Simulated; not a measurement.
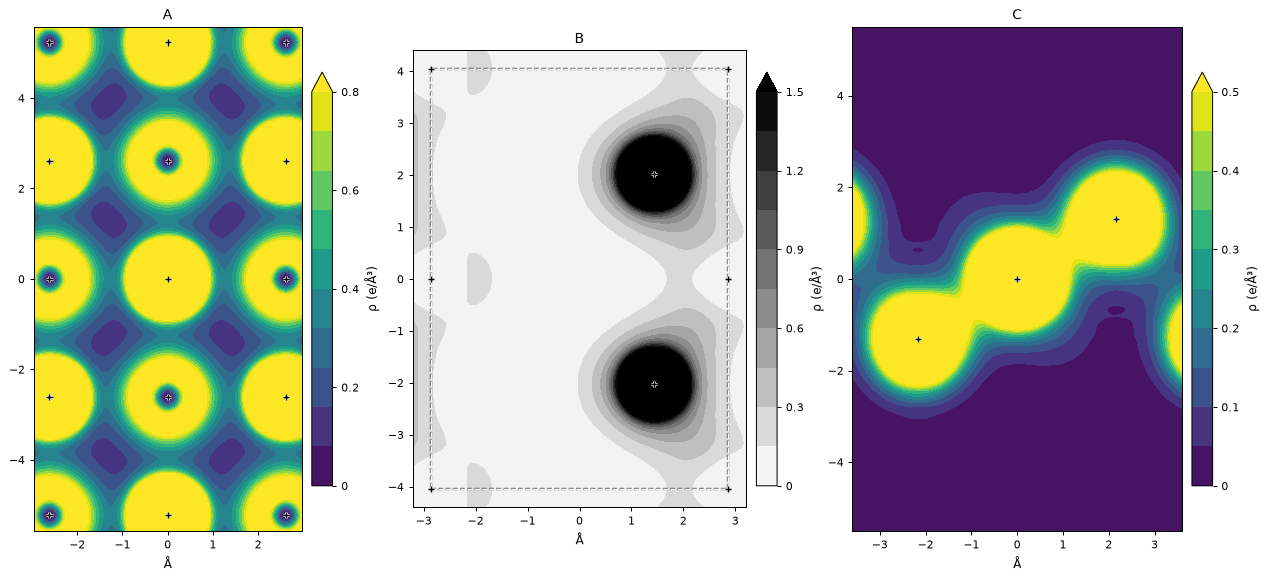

The valence charge density (pseudo) of 3 systems, each on a plane through atoms (crosses mark nuclei in the plane).

Method: DFT PBE, scalar-relativistic, plane waves, PAW.

System 1: AlAs, the (110) plane of the conventional cell. Space group F-43m.

```
Al As
1.0
     5.72761    0.00000    0.00000
     0.00000    0.00000   -5.72761
     0.00000    5.72761    0.00000
Al As
4 4
Direct
  0.50000 0.50000 0.00000
  0.00000 0.50000 0.50000
  0.00000 0.00000 0.00000
  0.50000 0.00000 0.50000
  0.75000 0.75000 0.25000
  0.25000 0.75000 0.75000
  0.25000 0.25000 0.25000
  0.75000 0.25000 0.75000
```

System 2: ZrS, the (100) plane of the conventional cell. Space group Fm-3m.

```cif
data_structure
_symmetry_space_group_name_H-M 'P 1'
_symmetry_Int_Tables_number 1
_cell_length_a 5.2285
_cell_length_b 5.2285
_cell_length_c 5.2285
_cell_angle_alpha 90.000
_cell_angle_beta 90.000
_cell_angle_gamma 90.000
_cell_volume 142.93
loop_
_atom_site_label
_atom_site_type_symbol
_atom_site_fract_x
_atom_site_fract_y
_atom_site_fract_z
_atom_site_occupancy
Zr1 Zr 0.00000 0.00000 0.00000 1
Zr2 Zr 0.50000 0.50000 0.00000 1
Zr3 Zr 0.50000 0.00000 0.50000 1
Zr4 Zr 0.00000 0.50000 0.50000 1
S1 S 0.50000 0.00000 0.00000 1
S2 S 0.00000 0.50000 0.00000 1
S3 S 0.00000 0.00000 0.50000 1
S4 S 0.50000 0.50000 0.50000 1
```

System 3: PtSe₂ (slab), the (110) plane of the calculation cell, a cut from vacuum to vacuum. 

```
Pt Se
1.0
     3.74842    0.00000    0.00000
    -1.87421    3.24622    0.00000
     0.00000    0.00000   29.33084
Pt Se
1 2
Direct
  0.33333 0.66667 0.30684
  0.66667 0.33333 0.35144
  0.00000 0.00000 0.26225
```

Which map belongs to which system?

Answer. Panel A is system 2, ZrS: the plane holds Zr and S. Zr–S (2.61 Å): ρ is about 0.34 e/Å³ halfway. Panel B is system 1, AlAs: the plane holds Al and As. Al–As (2.48 Å): ρ is about 0.46 e/Å³ halfway. Panel C is system 3, PtSe₂: the plane holds Pt and Se. Pt–Se (2.53 Å): ρ is about 0.56 e/Å³ halfway.

Run times: 3 timed runs behind this (PBE cell relaxation; inputs of 2 to 3 atoms) took 9 to 16 s of wall time each, on 1 to 4 threads of Arm Neoverse V1 or Intel Xeon 6975P-C (Granite Rapids). Launch command of the longest: `dft run input.yaml --threads 1 --pin off --max-ram 2560MiB --backend cpu --events-out ev --progress --plain --runs-dir out`. The hosts were shared, so the times are rough. The program was a development build.
